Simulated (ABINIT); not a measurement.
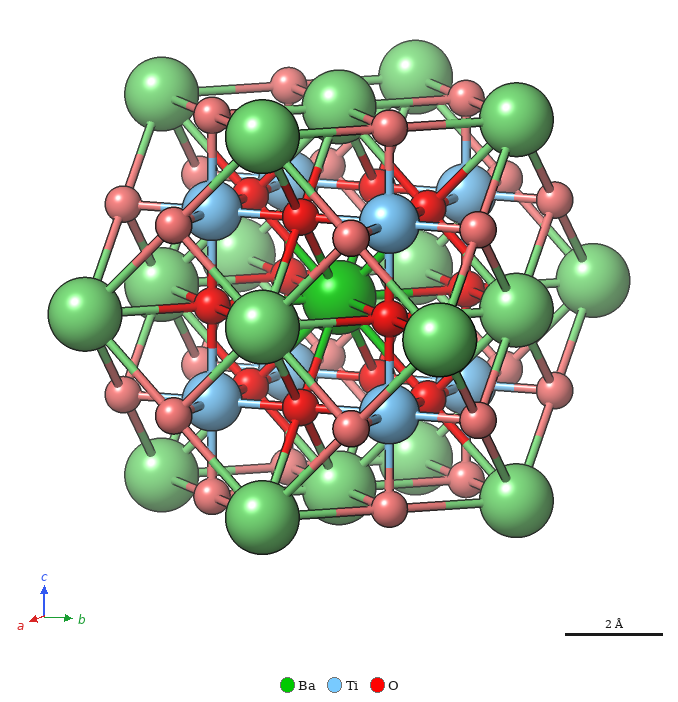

Figure 1. The input geometry (ball-and-stick view of the cell of the calculation, seen slightly off an axis; neighbours outside the cell are drawn fainter). An atom can appear more than once, as a periodic image.

**Run report: BaTiO3, positron calculation (part 1 of 2)**

The run: positron calculation of BaTiO3 (Pm-3m, 5 atoms in the cell). Method and program: Kohn-Sham DFT of a periodic cell, LDA, JTH PAW LDA v2.0, no spin polarisation (ABINIT 10.8.3).

The structure derives from an entry of the Crystallography Open Database.

### Log
```
.Version 10.8.3 of ABINIT
 DATASET    1 : space group Pm -3 m (#221); Bravais cP (primitive cubic)
================================================================================
 Values of the parameters that define the memory need for DATASET  1.
     intxc =       0    ionmov =       0      iscf =      17    lmnmax =      18
     lnmax =       6     mgfft =      30  mpssoang =       3    mqgrid =    3001
     natom =       5  nloc_mem =       2    nspden =       1   nspinor =       1
    nsppol =       1      nsym =      48    n1xccc =       1    ntypat =       3
    occopt =       3   xclevel =       1
       mpw =        1728          nfft =       27000          nkpt =          10
 PAW method is used; the additional fine FFT grid is defined by:
   mgfftf=        45    nfftf =     91125
================================================================================
================================================================================

 DATASET    2 : space group Pm -3 m (#221); Bravais cP (primitive cubic)
================================================================================
 Values of the parameters that define the memory need for DATASET  2.
     intxc =       0    ionmov =       0      iscf =      17    lmnmax =      18
     lnmax =       6     mgfft =      30  mpssoang =       3    mqgrid =    3001
     natom =       5  nloc_mem =       2    nspden =       1   nspinor =       1
    nsppol =       1      nsym =      48    n1xccc =       1    ntypat =       3
    occopt =       2   xclevel =       1
       mpw =         872          nfft =       27000          nkpt =           1
 PAW method is used; the additional fine FFT grid is defined by:
   mgfftf=        45    nfftf =     91125
================================================================================
================================================================================

--------------------------------------------------------------------------------
------------- Echo of variables that govern the present computation ------------
--------------------------------------------------------------------------------
 -outvars: echo values of preprocessed input variables --------
            acell      7.5702428553E+00  7.5702428553E+00  7.5702428553E+00 Bohr
              amu      1.37327000E+02  4.78800000E+01  1.59994000E+01
             ecut      1.90000000E+01 Hartree
           getden1          0
           getden2          1
              ixc           7
      ixcpositron1          1
      ixcpositron2         11
           jdtset        1    2
           kptopt1          1
           kptopt2          0
         kptrlatt        5    0    0      0    5    0      0    0    5
          kptrlen1     3.78512143E+01
          kptrlen2     3.00000000E+01
            natom           5
            nband1         24
            nband2          1
           ndtset           2
            ngfft          30      30      30
          ngfftdg          45      45      45
             nkpt1         10
             nkpt2          1
            nline1          4
            nline2         10
           nnsclo1          0
           nnsclo2          2
            nstep          80
             nsym          48
           ntypat           3
           occopt1          3
           occopt2          2
        optforces1          2
        optforces2          0
        optstress1          1
        optstress2          0
        pawecutdg      3.80000000E+01 Hartree
         positron1          0
         positron2          1
           prtden1          1
           prtden2          0
        prtebands           0
           prteig           0
            prtwf           0
           shiftk1     0.00000000E+00  0.00000000E+00  0.00000000E+00
           shiftk2     5.00000000E-01  5.00000000E-01  5.00000000E-01
          spgroup         221
           toldfe1     0.00000000E+00 Hartree
           toldfe2     1.00000000E-07 Hartree
           tolvrs1     1.00000000E-10
           tolvrs2     0.00000000E+00
           tsmear1     1.83746611E-03 Hartree
           tsmear2     1.00000000E-02 Hartree
            typat      1  2  3  3  3
           useylm           1
           xangst      2.0029999987E+00  2.0029999987E+00  2.0029999987E+00
                       0.0000000000E+00  0.0000000000E+00  0.0000000000E+00
                       0.0000000000E+00  0.0000000000E+00  2.0029999987E+00
                       0.0000000000E+00  2.0029999987E+00  0.0000000000E+00
                       2.0029999987E+00  0.0000000000E+00  0.0000000000E+00
            xcart      3.7851214276E+00  3.7851214276E+00  3.7851214276E+00
                       0.0000000000E+00  0.0000000000E+00  0.0000000000E+00
                       0.0000000000E+00  0.0000000000E+00  3.7851214276E+00
                       0.0000000000E+00  3.7851214276E+00  0.0000000000E+00
                       3.7851214276E+00  0.0000000000E+00  0.0000000000E+00
             xred      5.0000000000E-01  5.0000000000E-01  5.0000000000E-01
                       0.0000000000E+00  0.0000000000E+00  0.0000000000E+00
                       0.0000000000E+00  0.0000000000E+00  5.0000000000E-01
                       0.0000000000E+00  5.0000000000E-01  0.0000000000E+00
                       5.0000000000E-01  0.0000000000E+00  0.0000000000E+00
            znucl       56.00000   22.00000    8.00000

================================================================================

 chkinp: Checking input parameters for consistency, jdtset=   1.

 chkinp: Checking input parameters for consistency, jdtset=   2.

================================================================================
== DATASET  1 ==================================================================

--- !DatasetInfo
iteration_state: {dtset: 1, }
dimensions: {natom: 5, nkpt: 10, mband: 24, nsppol: 1, nspinor: 1, nspden: 1, mpw: 1728, }
cutoff_energies: {ecut:  19.0, pawecutdg:  38.0, }
electrons: {nelect:   4.00000000E+01, charge:   0.00000000E+00, occopt:   3.00000000E+00, tsmear:   1.83746611E-03, }
meta: {optdriver: 0, ionmov: 0, optcell: 0, iscf: 17, paral_kgb: 0, }
...

 Exchange-correlation functional for the present dataset will be:
  LDA: Perdew-Wang 92 LSD fit to Ceperley-Alder data - ixc=7
  J.P.Perdew and Y.Wang, PRB 45, 13244 (1992)

 Real(R)+Recip(G) space primitive vectors, cartesian coordinates (Bohr,Bohr^-1):
 R(1)=  7.5702429  0.0000000  0.0000000  G(1)=  0.1320962  0.0000000  0.0000000
 R(2)=  0.0000000  7.5702429  0.0000000  G(2)=  0.0000000  0.1320962  0.0000000
 R(3)=  0.0000000  0.0000000  7.5702429  G(3)=  0.0000000  0.0000000  0.1320962
 Unit cell volume ucvol=  4.3383984E+02 bohr^3
 Angles (23,13,12)=  9.00000000E+01  9.00000000E+01  9.00000000E+01 degrees

 Coarse grid specifications (used for wave-functions):

 getcut: wavevector=  0.0000  0.0000  0.0000  ngfft=  30  30  30
         ecut(hartree)=     19.000   => boxcut(ratio)=   2.01962

 Fine grid specifications (used for densities):

 getcut: wavevector=  0.0000  0.0000  0.0000  ngfft=  45  45  45
         ecut(hartree)=     38.000   => boxcut(ratio)=   2.09453

--- Pseudopotential description ------------------------------------------------
- pspini: atom type   1  psp file is ./Ba.LDA_PW-JTH.xml
 Pseudopotential format is: paw10
 basis_size (lnmax)=  6 (lmn_size= 18), orbitals=   0   0   1   1   2   2
 Spheres core radius: rc_sph= 2.31518568
 Shapefunction is SIN type: shapef(r)=[sin(pi*r/rshp)/(pi*r/rshp)]**2
 Radius for shape functions =  1.90897922
 Compensation charge density is not taken into account in XC energy/potential

- pspini: atom type   2  psp file is ./Ti.LDA_PW-JTH.xml
 Pseudopotential format is: paw10
 basis_size (lnmax)=  6 (lmn_size= 18), orbitals=   0   0   1   1   2   2
 Spheres core radius: rc_sph= 2.30802695
 Shapefunction is BESSEL type: shapef(r,l)=aa(1,l)*jl(q(1,l)*r)+aa(2,l)*jl(q(2,l)*r)
 Radius for shape functions =  2.01037111
 Compensation charge density is not taken into account in XC energy/potential

- pspini: atom type   3  psp file is ./O.LDA_PW-JTH.xml
 Pseudopotential format is: paw10
 basis_size (lnmax)=  4 (lmn_size=  8), orbitals=   0   0   1   1
 Spheres core radius: rc_sph= 1.41465230
 Shapefunction is SIN type: shapef(r)=[sin(pi*r/rshp)/(pi*r/rshp)]**2
 Radius for shape functions =  1.20231231
 Compensation charge density is not taken into account in XC energy/potential

   4.03075751E+03                                ecore*ucvol(ha*bohr**3)
--------------------------------------------------------------------------------

================================================================================

--- !BeginCycle
iteration_state: {dtset: 1, }
solver: {iscf: 17, nstep: 80, nline: 4, wfoptalg: 10, }
tolerances: {tolvrs: 1.00E-10, }
...

     iter   Etot(hartree)      deltaE(h)  residm     nres2
 ETOT  1  -130.20825393008    -1.302E+02 3.018E+00 1.185E+01
 ETOT  2  -133.64084908975    -3.433E+00 8.948E-02 3.882E+01
 ETOT  3  -133.62136021929     1.949E-02 1.141E-01 3.282E+01
 ETOT  4  -133.51374537259     1.076E-01 1.346E-01 3.796E+00
 ETOT  5  -133.50815250479     5.593E-03 1.138E-02 6.249E-01
 ETOT  6  -133.50660304399     1.549E-03 6.385E-03 5.005E-02
 ETOT  7  -133.50675973344    -1.567E-04 1.232E-03 1.028E-01
 ETOT  8  -133.50648539427     2.743E-04 1.222E-03 1.191E-03
 ETOT  9  -133.50652355997    -3.817E-05 1.108E-04 7.515E-03
 ETOT 10  -133.50650516943     1.839E-05 6.983E-05 4.733E-04
 ETOT 11  -133.50650583047    -6.610E-07 6.889E-05 3.823E-05
 ETOT 12  -133.50650601543    -1.850E-07 3.411E-06 6.820E-06
 ETOT 13  -133.50650601351     1.928E-09 1.335E-05 1.596E-06
 ETOT 14  -133.50650601105     2.457E-09 7.963E-06 6.396E-07
 ETOT 15  -133.50650600934     1.707E-09 5.650E-06 8.187E-08
 ETOT 16  -133.50650600910     2.441E-10 4.459E-06 6.425E-10
 ETOT 17  -133.50650600910    -6.224E-12 3.304E-06 2.075E-10
 ETOT 18  -133.50650600911    -1.990E-13 2.969E-06 1.403E-11

 At SCF step   18       nres2   =  1.40E-11 < tolvrs=  1.00E-10 =>converged.

 Cartesian components of stress tensor (hartree/bohr^3)
  sigma(1 1)=  2.90270668E-04  sigma(3 2)=  0.00000000E+00
  sigma(2 2)=  2.90270668E-04  sigma(3 1)=  0.00000000E+00
  sigma(3 3)=  2.90270668E-04  sigma(2 1)=  0.00000000E+00

--- !ResultsGS
iteration_state: {dtset: 1, }
comment   : Summary of ground state results
lattice_vectors:
- [  7.5702429,   0.0000000,   0.0000000, ]
- [  0.0000000,   7.5702429,   0.0000000, ]
- [  0.0000000,   0.0000000,   7.5702429, ]
lattice_lengths: [   7.57024,    7.57024,    7.57024, ]
lattice_angles: [ 90.000,  90.000,  90.000, ] # degrees, (23, 13, 12)
lattice_volume:   4.3383984E+02
convergence: {deltae: -1.990E-13, res2:  1.403E-11, residm:  2.969E-06, diffor: null, }
etotal    :  -1.33506506E+02
entropy   :   0.00000000E+00
fermie    :   1.68140143E-01
cartesian_stress_tensor: # hartree/bohr^3
- [  2.90270668E-04,   0.00000000E+00,   0.00000000E+00, ]
- [  0.00000000E+00,   2.90270668E-04,   0.00000000E+00, ]
- [  0.00000000E+00,   0.00000000E+00,   2.90270668E-04, ]
pressure_GPa:  -8.5401E+00
xred      :
- [  5.0000E-01,   5.0000E-01,   5.0000E-01, Ba]
- [  0.0000E+00,   0.0000E+00,   0.0000E+00, Ti]
- [  0.0000E+00,   0.0000E+00,   5.0000E-01,  O]
- [  0.0000E+00,   5.0000E-01,   0.0000E+00,  O]
- [  5.0000E-01,   0.0000E+00,   0.0000E+00,  O]
cartesian_forces: # hartree/bohr
- [ -0.00000000E+00,  -0.00000000E+00,  -0.00000000E+00, ]
- [ -0.00000000E+00,  -0.00000000E+00,  -0.00000000E+00, ]
- [ -0.00000000E+00,  -0.00000000E+00,  -0.00000000E+00, ]
- [ -0.00000000E+00,  -0.00000000E+00,  -0.00000000E+00, ]
- [ -0.00000000E+00,  -0.00000000E+00,  -0.00000000E+00, ]
force_length_stats: {min:   0.00000000E+00, max:   0.00000000E+00, mean:   0.00000000E+00, }
...

 Integrated electronic density in atomic spheres:
 ------------------------------------------------
 Atom  Sphere_radius  Integrated_density
    1        2.31519          6.56266870
    2        2.30803         10.27443988
    3        1.41465          4.53139966
    4        1.41465          4.53139966
    5        1.41465          4.53139966

================================================================================

 ----iterations are completed or convergence reached----

 Mean square residual over all n,k,spin=   12.402E-09; max=  29.694E-07
 reduced coordinates (array xred) for    5 atoms
       0.500000000000      0.500000000000      0.500000000000
       0.000000000000      0.000000000000      0.000000000000
       0.000000000000      0.000000000000      0.500000000000
       0.000000000000      0.500000000000      0.000000000000
       0.500000000000      0.000000000000      0.000000000000
 rms dE/dt=  0.0000E+00; max dE/dt=  0.0000E+00; dE/dt below (all hartree)
    1       0.000000000000      0.000000000000      0.000000000000
    2       0.000000000000      0.000000000000      0.000000000000
    3       0.000000000000      0.000000000000      0.000000000000
    4       0.000000000000      0.000000000000      0.000000000000
    5       0.000000000000      0.000000000000      0.000000000000

 cartesian coordinates (angstrom) at end:
    1      2.00299999865415     2.00299999865415     2.00299999865415
    2      0.00000000000000     0.00000000000000     0.00000000000000
    3      0.00000000000000     0.00000000000000     2.00299999865415
    4      0.00000000000000     2.00299999865415     0.00000000000000
    5      2.00299999865415     0.00000000000000     0.00000000000000

 cartesian forces (hartree/bohr) at end:
    1     -0.00000000000000    -0.00000000000000    -0.00000000000000
    2     -0.00000000000000    -0.00000000000000    -0.00000000000000
    3     -0.00000000000000    -0.00000000000000    -0.00000000000000
    4     -0.00000000000000    -0.00000000000000    -0.00000000000000
    5     -0.00000000000000    -0.00000000000000    -0.00000000000000
 frms,max,avg= 0.0000000E+00 0.0000000E+00   0.000E+00  0.000E+00  0.000E+00 h/b
```

Cost: the ABINIT run behind this (5 atoms in its input) needed 16 s of wall time on one thread of Intel Xeon 6975P-C (Granite Rapids). The command was `abinit run.abi > log 2>&1`. The host was shared with other jobs, which can slow a run.
